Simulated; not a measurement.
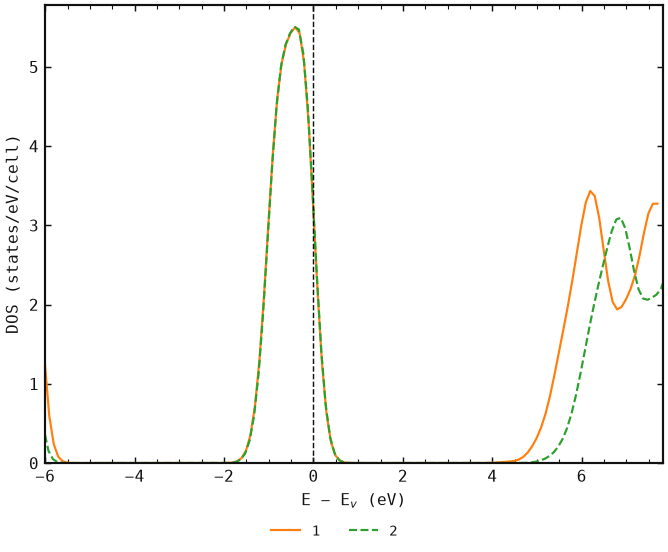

Total densities of states of CsCl-type CsBr, space group Pm-3m (No. 221), 2 atoms in the cell (cubic a = 4.326 Å), by two methods on the same cell. The DOS curves are built from the levels of the k mesh with Gaussians 0.55 eV wide, which also blur the band edges; ripples of that width can come from the mesh. Each is counted from its own valence-band top.

### Which curve is which? The methods: r2SCAN, PBE.

1 is PBE; 2 is r2SCAN. PBE gives a gap of 4.42 eV and r2SCAN gives a gap of 5.18 eV.

Settings. PBE: built-in PAW, no spin polarisation, no spin-orbit coupling, 6×6×6 k mesh, 420 eV cutoff, Fermi-Dirac smearing of 0.05 eV. r2SCAN: built-in PAW, no spin polarisation, no spin-orbit coupling, 6×6×6 k mesh, 500 eV cutoff, Fermi-Dirac smearing of 0.05 eV.

Gaps are the smallest over all k points computed. Spin-orbit coupling is left out, which matters for Cs and Br. LDA, GGA and most meta-GGA functionals understate gaps. r2SCAN: the PAW data sets were made with another functional.

Wall-clock times with 2 atoms in the input: PBE band structure, 2 s on 2 threads of Arm Neoverse V2; r2SCAN band structure, 11 s on 2 threads of Intel Xeon at 2.5 GHz (Skylake/Cascade Lake). The times give a sense of scale, and aren't a controlled comparison. The hosts were shared, and the program was a development build.
